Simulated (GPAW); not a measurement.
# HfS2 (P-3m1) in GPAW: settings compared

One crystal, HfS2, is run at these levels: PBE+U, mBEEF, PW91; tasks: G0W0 quasiparticle levels, band structure.

All numbers are computed with GPAW 26.7.0; they aren't measurements. Logs are shortened: lines on timing, memory, paths and dates and some standing lists are left out, and cuts for length are marked. The log counts tension as positive stress, the text compression.

**Measured values to compare with.**

“Stress-Tuned Optical Transitions in Layered 1T-MX2 (M=Hf, Zr, Sn; X=S, Se) Crystals”, 2022, pmc:9565717 quotes, for a bulk crystal of HfS2: band gap 1.96 eV (indirect).

How close the calculation comes is told below.

**1. The crystal as given**

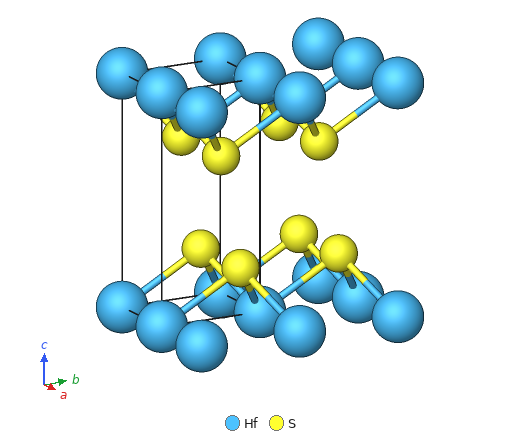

The structure, seen slightly off an axis (hafnium blue, sulfur yellow).

The cell is a database's computed one.

**2. G0W0 quasiparticle levels, PBE+U**

File run.py:

```python
import json
import numpy as np
from ase import Atoms
from ase.dft.bandgap import bandgap
from ase.io import write
from gpaw import GPAW, PW
from gpaw.response.g0w0 import G0W0

atoms = Atoms(['Hf', 'S', 'S'],
              cell=[[3.63966418, 0.0, 0.0],
                    [-1.81983209, 3.1520416411, 0.0],
                    [0.0, 0.0, 6.05556247]],
              scaled_positions=[[0.0, 0.0, 0.0],
                                [0.3333333333, 0.6666666667, 0.23604795],
                                [0.6666666667, 0.3333333333, 0.76395205]],
              pbc=True)

calc = GPAW(mode=PW(500),
            xc='PBE',
            kpts={'size': (2, 2, 1), 'gamma': True},
            occupations={'name': 'fermi-dirac', 'width': 0.001},
            setups={'Hf': ':d,6.0'},
            nbands=24,
            convergence={'density': 1e-06},
            maxiter=150,
            txt='gpaw.txt')
atoms.calc = calc
energy = atoms.get_potential_energy()
calc.write('gs.gpw')
write('result.traj', atoms)
print(f'Energy: {energy:.6f} eV')
print('Fermi level:', round(calc.get_fermi_level(), 4), 'eV')
print(f'Gap: {bandgap(calc)[0]:.4f} eV, direct: {bandgap(calc, direct=True)[0]:.4f} eV')

calc.diagonalize_full_hamiltonian(nbands=161)
calc.write('full.gpw', mode='all')

ibz = calc.get_ibz_k_points()
gap, vbm, cbm = bandgap(calc, output=None)
gap, direct, _ = bandgap(calc, direct=True, output=None)
gamma = int(np.abs(ibz).sum(1).argmin())
kpts = sorted({gamma, vbm[1], cbm[1], direct[1]})
gw = G0W0(calc='full.gpw',
          filename='gw',
          ecut=100,
          ecut_extrapolation=True,
          relbands=(-2, 2),
          kpts=kpts,
          integrate_gamma='WS',
          ppa=True)
gw.calculate()
results = {mode: {key: np.asarray(r[key]).tolist() for key in ['f', 'eps', 'vxc', 'exx', 'sigma', 'Z', 'qp', 'sigma_eskn']}
           for mode, r in gw.all_results.items()}
json.dump({'kpts': ibz[kpts].tolist(), 'results': results}, open('gw.json', 'w'))
for mode, r in results.items():
    f, qp = np.array(r['f']), np.array(r['qp'])
    print(mode, 'quasiparticle energies (eV):')
    print(qp.round(3))
    print(mode, 'gap:', round(qp[f < 0.5].min() - qp[f > 0.5].max(), 4), 'eV')
```

Potentials or basis: GPAW PAW data sets (gpaw-data 1.2.1), pw.

Started as:

```
$ OMP_NUM_THREADS=1 python run.py
```

gpaw.txt:

```text
__  _  _
 | _ |_)|_||  |
 |__||  | ||/\| - 26.7.0

Input parameters:
  mode=PW(ecut=500.0),
  convergence={'density': 1e-06},
  kpts=MonkhorstPack(size=(2, 2, 1), gamma=True),
  maxiter=150,
  nbands=24,
  occupations=Occupations(name='fermi-dirac', width=0.001),
  setups={'Hf': ':d,6.0'},
  xc=XC(name='PBE')

Diagonalizing LCAO Hamiltonian
Converting LCAO to pw mode

            S

        S

       Hf

Atoms  # Å, Bohr magnetons
|   | symbol |         x |        y |        z |    initial magnetic moments |
|---|--------|-----------|----------|----------|-----------------------------|
| 0 |     Hf |  0.000000 | 0.000000 | 0.000000 | ( 0.0000,  0.0000,  0.0000) |
| 1 |      S | -0.000000 | 2.101361 | 1.429403 | ( 0.0000,  0.0000,  0.0000) |
| 2 |      S |  1.819832 | 1.050681 | 4.626159 | ( 0.0000,  0.0000,  0.0000) |

Unit cell  # Å
| periodic |         x |        y |        z |  lengths |     angles |
|----------|-----------|----------|----------|----------|------------|
|      yes |  3.639664 | 0.000000 | 0.000000 | 3.639664 |  90.000000 |
|      yes | -1.819832 | 3.152042 | 0.000000 | 3.639664 |  90.000000 |
|      yes |  0.000000 | 0.000000 | 6.055562 | 6.055562 | 120.000000 |

Number of symmetries: 12
Symmetry operations  # r_c * U_cc + t_c -> r_c
|    | kind |            matrix            |
|----|------|------------------------------|
|  0 |  σ   |  1, 1, 0,  0,-1, 0,  0, 0, 1 |
|  1 |  S6  |  1, 1, 0, -1, 0, 0,  0, 0,-1 |
|  2 |  E   |  1, 0, 0,  0, 1, 0,  0, 0, 1 |
|  3 |  C2  |  1, 0, 0, -1,-1, 0,  0, 0,-1 |
|  4 |  C2  |  0, 1, 0,  1, 0, 0,  0, 0,-1 |
|  5 |  C3  |  0, 1, 0, -1,-1, 0,  0, 0, 1 |
|  6 |  S6  |  0,-1, 0,  1, 1, 0,  0, 0,-1 |
|  7 |  σ   |  0,-1, 0, -1, 0, 0,  0, 0, 1 |
|  8 |  σ   | -1, 0, 0,  1, 1, 0,  0, 0, 1 |
|  9 |  i   | -1, 0, 0,  0,-1, 0,  0, 0,-1 |
| 10 |  C3  | -1,-1, 0,  1, 0, 0,  0, 0, 1 |
| 11 |  C2  | -1,-1, 0,  0, 1, 0,  0, 0,-1 |

BZ-sampling:
  Number of BZ points: 4
  Number of IBZ points: 2

  Monkhorst-Pack size: [2, 2, 1]
  Monkhorst-Pack shift: [0.25, 0.25, 0.0]

K-points  # in reciprocal-cell coordinates
|   |                                coordinates |     weight |
|---|--------------------------------------------|------------|
| 0 | (  0.00000000,   0.00000000,   0.00000000) | 0.25000000 |
| 1 | (  0.50000000,   0.50000000,   0.00000000) | 0.75000000 |

Plane wave coefficients: 1766
Cutoff: 500.0 eV

Spin-components: 1 (collinear spins)
Bands:           24
Projectors:      16
Spin-degeneracy: 2
Datatype:        complex128

Parallelization:
  kpt:    1
  domain: 1
  band:   1

Density:
  Valence electrons: 24.0
  Components: 1
  Grid points: [20 20 32]
  Charge: 0.0  # |e|

Potential:
  Grid points: [20 20 32]

species:
  Hf:
    name:    Hafnium
    Z:       72.0
    valence: 12
    core:    60
    charge:  0.0  # [|e|]
    Hubbard: {U: 6.0,  # eV
              l: 2,
              scale: True}
    compensation charges:
      type: gauss
      rc: 0.41  # [Å]
      lmax: 2
    cutoffs:
      filter: 2.36  # [Å]
      core: 4.02  # [Å]
    projectors
    | kind |    occ | energy [eV] | rcut [Å] |
    |------|--------|-------------|----------|
    |   5s |  2.000 |     -66.831 |    1.397 |
    |   6s |  2.000 |      -5.097 |    1.397 |
    |   5p |  6.000 |     -35.599 |    1.307 |
    |   6p |  0.000 |      -1.401 |    1.307 |
    |   5d |  2.000 |      -2.699 |    1.334 |
    |    d |        |      24.513 |    1.334 |

    Using partial waves for Hf as LCAO basis

  S:
    name:    Sulfur
    Z:       16.0
    valence: 6
    core:    10
    charge:  0.0  # [|e|]
    compensation charges:
      type: gauss
      rc: 0.24  # [Å]
      lmax: 2
    cutoffs:
      filter: 1.77  # [Å]
      core: 1.66  # [Å]
    projectors
    | kind |    occ | energy [eV] | rcut [Å] |
    |------|--------|-------------|----------|
    |   3s |  2.000 |     -17.254 |    0.974 |
    |   3p |  4.000 |      -7.008 |    0.979 |
    |    s |        |       9.957 |    0.974 |
    |    p |        |      20.203 |    0.979 |
    |    d |        |       0.000 |    0.900 |

    Using partial waves for S as LCAO basis

Reference energy: -431601.355070  # eV

eigensolver:
  PPCG
  Converge bands: occupied
  niter=2

density mixing:
  MSR1-Mixer
  Pratt-step length: 0.05
  Maximum mixing coefficient: 0.75
  Old densities: 10
  SVD Regularization: 0.005
  Good broyden scale: 1.0
  Trust region scale: 1.0
  Backstep threshold: 4.0
  History deletion threshold: 6.0
  Fourier metric: weight=20.0, sigma=0.015

occupation numbers:
  Fermi-Dirac:
    width: 0.0010  # eV

poisson solver:
  ecut: 4000.0  # eV

xc functional:
  name: PBE with 2 nearest neighbor stencil

convergence criteria:
- Maximum integral of absolute [dens]ity change: 1e-06 electrons / valence electron
- Maximum [total energy] change in last 3 cyles: 0.0005 eV / valence electron
- Maximum integral of absolute [eigenst]ate change: 4e-08 eV^2 / valence electron
maximum number of iterations: 150

SCF iterations
|iter     | |      energy | eigst |  dens |
|---------|-|-------------|-------|-------|
|iter:   1| |  -17.193589 | -0.04 |       |
|iter:   2| |  -16.801672 | -1.88 | -0.89 |
|iter:   3| |  -15.498477 | -0.87 | -0.94 |
|iter:   4| |  -15.559232 | -2.27 | -1.47 |
|iter:   5| |  -15.566130 | -2.99 | -1.69 |
|iter:   6| |  -15.593727 | -3.32 | -1.98 |
|iter:   7| |  -15.596284 | -3.94 | -2.71 |
|iter:   8| |  -15.596522c| -5.07 | -3.28 |
|iter:   9| |  -15.596571c| -5.46 | -3.68 |
|iter:  10| |  -15.596571c| -6.99 | -4.57 |
|iter:  11| |  -15.596571c| -7.59c| -4.99 |
|iter:  12| |  -15.596571c| -8.42c| -5.68 |
|iter:  13| |  -15.596571c| -8.79c| -6.19c|

Converged in 13 steps
Energy contributions relative to reference atoms: (reference = -431601.355070)

Energy contributions:
  Kinetic:          24.616973
  Coulomb:         -25.323099
  Zero:             -0.196951
  External:          0.000000
  Xc:              -14.693494
  Entropy:          -0.000000
  Spinorbit:         0.000000
  ----------------------------
  Free energy:     -15.596571
  Extrapolated:    -15.596571

dipole moment: (-6.635976, -11.493848, -22.081470)  # |e|*Ang

Fermi level: 6.321
Eigenvalues  # (at kpt = [0.000, 0.000, 0.000])
| band index |      eig [eV] | occ [0-2] |
|------------|---------------|-----------|
|          0 |       -58.400 |     2.000 |
|        ... |               |           |
|          4 |        -7.929 |     2.000 |
|          5 |        -6.186 |     2.000 |
|          6 |         0.693 |     2.000 |
|          7 |         2.506 |     2.000 |
|          8 |         2.506 |     2.000 |
|          9 |         5.071 |     2.000 |
[... 8 lines left out ...]
|         18 |        10.961 |     0.000 |
|         19 |        14.448 |     0.000 |
|        ... |               |           |
|         23 |        19.403 |     0.000 |

Gap: 2.320 eV
Transition (v -> c):
  (s=0, k=0, n=11, [0.00, 0.00, 0.00]) -> (s=0, k=1, n=12, [0.50, 0.50, 0.00])
Direct/indirect transitions are different
Direct gap: 3.631 eV
Transition at: (s=0, k=1, n=11, [0.50, 0.50, 0.00])
# Writing to gs.gpw (mode='')

Matrix size: 1766x1766
# Writing to full.gpw (mode='all')
```

gw.w.txt:

```text
FrequencyGridDescriptor(from 0.000+0.000j to 0.000+27.211j eV, 2 points)
FrequencyGridDescriptor(from 0.000+0.000j to 0.000+27.211j eV, 2 points)

BZ k-points: Symmetries present (total): 12

4 k-points: 2 x 2 x 1 Monkhorst-Pack grid + [1/4,1/4,0.000000]
2 k-points in the irreducible part of the Brillouin zone
       k-points in crystal coordinates                weights
   0:     0.00000000    0.00000000    0.00000000          1/4
[... 139 lines left out ...]
  13   0.000   8.782 -12.500  -9.189  -4.906  -0.061   0.942   7.279

k-point 1 (1): (0.500, 0.500, 0.000)                GW
band       f     eps     vxc     exx   sigma  dsigma       Z      qp
                                                                   GW
  10   1.000   3.353 -14.167 -17.677   2.232  -0.289   0.776   2.361
  11   1.000   3.796 -15.328 -18.840   2.183  -0.296   0.771   2.771
  12   0.000   7.427 -11.835  -8.410  -4.389  -0.240   0.807   6.650
  13   0.000  10.373 -12.932  -8.624  -4.901  -0.234   0.810   9.893
```

Run time: 31 s. Hardware: 1 thread of Arm Neoverse V1, shared host; peak memory 0.43 GiB.

These settings aren't checked as converged: the numbers below hold their error.

Results:

* Free energy: -15.5966 eV
* Band gap on the k mesh, mean-field level: 2.32 eV, indirect (least direct gap 3.63 eV)
* Quasiparticle gap: 2.41 eV
* Least direct quasiparticle gap: 3.04 eV

Caveat: the k mesh is coarse (spacing up to 1.04 Å⁻¹), so the values aren't converged; the quasiparticle gap is taken among the few k points that were corrected; the k mesh is too small for a converged quasiparticle gap; the long-wavelength limit can be off by several per cent where d states take part; response on these states lacks terms of the Hamiltonian; spin-orbit coupling is left out, which moves the levels of the heavy elements; an odd mesh through Γ misses points on the zone boundary, where band edges often lie; this functional lacks dispersion, which binds the layers, so the pressure and a relaxed spacing across them are unreliable.

**3. Band structure, mBEEF, spin-orbit coupling, no magnetisation**

File run.py:

```python
import numpy as np
from ase.dft.bandgap import bandgap
from ase.io import write
from ase.spacegroup import crystal
from ase.units import GPa
from gpaw import GPAW, PW
from gpaw.spinorbit import soc_eigenstates

# Hf 1a
# S 2d
atoms = crystal(['Hf', 'S'],
                basis=[[0.0, 0.0, 0.0],
                       [0.3333333333, 0.6666666667, 0.23604795]],
                spacegroup=164, setting=1,  # P-3m1
                cellpar=[3.63966418, 3.63966418, 6.05556247, 90.0, 90.0, 120.0],
                primitive_cell=True)

calc = GPAW(mode=PW(600),
            xc='mBEEF',
            kpts={'size': (6, 6, 3), 'gamma': True},
            occupations={'name': 'fermi-dirac', 'width': 0.05},
            nbands=24,
            convergence={'density': 1e-05, 'energy': 1e-05},
            maxiter=150,
            txt='gpaw.txt')
atoms.calc = calc
energy = atoms.get_potential_energy()
forces = atoms.get_forces()
stress = atoms.get_stress()
calc.write('gs.gpw')
write('result.traj', atoms)
print(f'Energy: {energy:.6f} eV')
print('Forces (eV/A):')
print(forces.round(4))
print('Stress (GPa):', (stress / GPa).round(3))
print('Fermi level:', round(calc.get_fermi_level(), 4), 'eV')
print(f'Gap: {bandgap(calc)[0]:.4f} eV, direct: {bandgap(calc, direct=True)[0]:.4f} eV')

path = atoms.cell.bandpath('GMKGALHA,LM,KH', npoints=80, eps=1e-4)
bs_calc = calc.fixed_density(kpts=path, symmetry='off', nbands=38,
                             convergence={'bands': 'CBM+6.0', 'eigenstates': 1e-6}, txt='bands.txt')
bs = bs_calc.band_structure()
bs.write('bs.json')
print(f'Gap on the path: {bandgap(bs_calc)[0]:.4f} eV')

soc = soc_eigenstates(bs_calc, theta=54.7, phi=45, ignore_xc_potential=True)
np.savetxt('soc_bands.dat', soc.eigenvalues(), fmt='%.4f')
mesh = soc_eigenstates('gs.gpw', theta=54.7, phi=45, ignore_xc_potential=True)
np.savetxt('soc_mesh.dat', mesh.eigenvalues(), fmt='%.4f')
print('Fermi level with spin-orbit coupling:', round(mesh.fermi_level, 4), 'eV')
```

Potentials or basis: GPAW PAW data sets (gpaw-data 1.2.1), pw.

Started as:

```
$ OMP_NUM_THREADS=1 python run.py
```

It took 1.9 min on 1 thread of AMD EPYC 9R45 (Zen 5), shared host; peak memory 0.52 GiB.

Results (log left out):

- Free energy: -322.9143 eV
- Pressure: 0.2 GPa
- Largest force: 0.200 eV/Å
- Band gap on the k mesh: 1.64 eV, indirect (least direct gap 2.32 eV)
- Band gap along the path: 1.60 eV, indirect (least direct gap 2.32 eV)

Forces on the atoms (eV/Å):
```
Hf   0.000  0.000  0.000
S    0.000  0.000 -0.200
S    0.000  0.000  0.200
```

Stress tensor (GPa, compression positive):
```
0.14 0.00 0.00
0.00 0.14 0.00
0.00 0.00 0.28
```

Levels at the corners of the path, in eV from the valence-band top:
```tsv
point	band 22	band 23	band 24	band 25	band 26	band 27
Γ	-0.02	0.00	0.00	2.32	2.32	2.37
M	-1.74	-1.24	-1.24	1.73	1.73	4.23
K	-2.02	-1.59	-1.59	3.01	3.01	3.95
Γ	-0.02	0.00	0.00	2.32	2.32	2.37
A	-0.25	-0.09	-0.09	2.31	2.31	2.34
L	-1.18	-0.85	-0.85	1.60	1.60	4.23
H	-1.83	-1.82	-1.82	3.14	3.14	3.73
A	-0.25	-0.09	-0.09	2.31	2.31	2.34
L	-1.18	-0.85	-0.85	1.60	1.60	4.23
M	-1.74	-1.24	-1.24	1.73	1.73	4.23
K	-2.02	-1.59	-1.59	3.01	3.01	3.95
H	-1.83	-1.82	-1.82	3.14	3.14	3.73
```

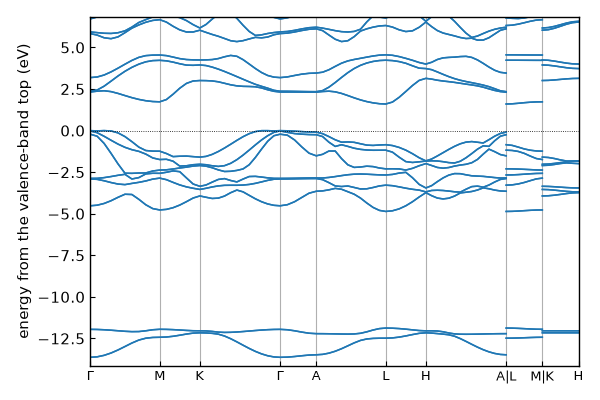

Bands along the path. Deeper bands lie below the picture.

Caveat: spin-orbit coupling was added after a scalar SCF, so levels and gaps hold it while energy, forces, pressure and moments don't; this program's spin-orbit splittings come out too wide for heavy elements; the PAW data sets were made with another functional, which shifts forces and pressure a little.

**4. Band structure, PW91, spin-orbit coupling, no magnetisation**

run.py, as its differences from that of step 3:

```diff
@@ -2,19 +2,13 @@
 from ase.dft.bandgap import bandgap
-from ase.io import write
-from ase.spacegroup import crystal
+from ase.io import read, write
 from ase.units import GPa
-from gpaw import GPAW, PW
+from gpaw import GPAW, PW, setup_paths
 from gpaw.spinorbit import soc_eigenstates
 
-# Hf 1a
-# S 2d
-atoms = crystal(['Hf', 'S'],
-                basis=[[0.0, 0.0, 0.0],
-                       [0.3333333333, 0.6666666667, 0.23604795]],
-                spacegroup=164, setting=1,  # P-3m1
-                cellpar=[3.63966418, 3.63966418, 6.05556247, 90.0, 90.0, 120.0],
-                primitive_cell=True)
+setup_paths.insert(0, '.')
+
+atoms = read('HfS2.xyz')
 
 calc = GPAW(mode=PW(600),
-            xc='mBEEF',
+            xc='GGA_X_PW91+GGA_C_PW91',
             kpts={'size': (6, 6, 3), 'gamma': True},
@@ -45,5 +39,5 @@
 
-soc = soc_eigenstates(bs_calc, theta=54.7, phi=45, ignore_xc_potential=True)
+soc = soc_eigenstates(bs_calc, theta=0, phi=0)
 np.savetxt('soc_bands.dat', soc.eigenvalues(), fmt='%.4f')
-mesh = soc_eigenstates('gs.gpw', theta=54.7, phi=45, ignore_xc_potential=True)
+mesh = soc_eigenstates('gs.gpw', theta=0, phi=0)
 np.savetxt('soc_mesh.dat', mesh.eigenvalues(), fmt='%.4f')
```

File HfS2.xyz:

```xyz
3
Lattice="3.6396641800 0.0000000000 0.0000000000 -1.8198320900 3.1520416411 0.0000000000 0.0000000000 0.0000000000 6.0555624700" Properties=species:S:1:pos:R:3 pbc="T T T"
Hf     0.0000000000      0.0000000000      0.0000000000
S     -0.0000000002      2.1013610942      1.4294031071
S      1.8198320902      1.0506805469      4.6261593629
```

Potentials or basis: PAW data sets generated in the run's folder for this functional, pw.

Started as:

```
$ gpaw-setup -f GGA_X_PW91+GGA_C_PW91 Hf S
$ OMP_NUM_THREADS=1 python run.py
```

Wall time 38 s (1 thread of AMD EPYC 9R45 (Zen 5), shared host); peak memory 0.38 GiB.

The run converged. Its results:

```yaml
Free_energy: -20.4631 eV
Pressure: 1.8 GPa
Largest_force: 0.207 eV/Å
Band_gap_on_the_k_mesh: 1.17 eV, indirect (least direct gap 1.89 eV)
Band_gap_along_the_path: 1.12 eV, indirect (least direct gap 1.89 eV)
```

Forces on the atoms (eV/Å):
```
Hf   0.000  0.000  0.000
S    0.000  0.000  0.207
S    0.000  0.000 -0.207
```

Stress tensor (GPa, compression positive):
```
1.65 0.00 0.00
0.00 1.65 0.00
0.00 0.00 2.21
```

Levels at the corners of the path, in eV from the valence-band top:
| point | band 22 | band 23 | band 24 | band 25 | band 26 | band 27 |
| --- | --- | --- | --- | --- | --- | --- |
| Γ | -0.05 | 0.00 | 0.00 | 1.89 | 1.89 | 1.94 |
| M | -1.79 | -1.22 | -1.22 | 1.26 | 1.26 | 3.81 |
| K | -2.03 | -1.61 | -1.61 | 2.52 | 2.52 | 3.52 |
| Γ | -0.05 | 0.00 | 0.00 | 1.89 | 1.89 | 1.94 |
| A | -0.25 | -0.09 | -0.09 | 1.88 | 1.88 | 1.91 |
| L | -1.16 | -0.85 | -0.85 | 1.12 | 1.12 | 3.82 |
| H | -1.80 | -1.79 | -1.79 | 2.67 | 2.67 | 3.25 |
| A | -0.25 | -0.09 | -0.09 | 1.88 | 1.88 | 1.91 |
| L | -1.16 | -0.85 | -0.85 | 1.12 | 1.12 | 3.82 |
| M | -1.79 | -1.22 | -1.22 | 1.26 | 1.26 | 3.81 |
| K | -2.03 | -1.61 | -1.61 | 2.52 | 2.52 | 3.52 |
| H | -1.80 | -1.79 | -1.79 | 2.67 | 2.67 | 3.25 |

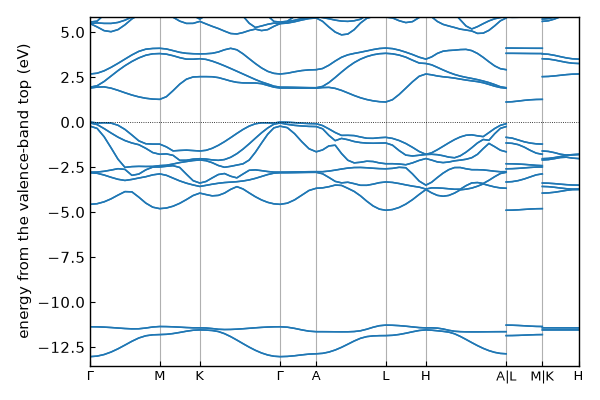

Bands along the path. Deeper bands lie below the picture.

Caveat: spin-orbit coupling was added after a scalar SCF, so levels and gaps hold it while energy, forces, pressure and moments don't; this program's spin-orbit splittings come out too wide for heavy elements; this functional lacks dispersion, which binds the layers, so the pressure and a relaxed spacing across them are unreliable.

**5. How close it comes**

Step 3. Measured gap of HfS2: 1.96 eV (indirect; quoted in “Stress-Tuned Optical Transitions in Layered 1T-MX2 (M=Hf, Zr, Sn; X=S, Se) Crystals”, 2022, pmc:9565717). This calculation gives 1.60 eV (-0.36 eV). The value is that of mBEEF, without temperature or zero-point motion. The cell is a database's relaxed one, not the measured one, which moves gaps too.

Step 4. Against the measured gap of HfS2, 1.96 eV (indirect; quoted in “Stress-Tuned Optical Transitions in Layered 1T-MX2 (M=Hf, Zr, Sn; X=S, Se) Crystals”, 2022, pmc:9565717), the calculated 1.12 eV is off by -0.84 eV. The value is that of PW91, without temperature or zero-point motion. Semilocal functionals fall short of measured gaps as a rule. The cell is a database's relaxed one, not the measured one, which moves gaps too.
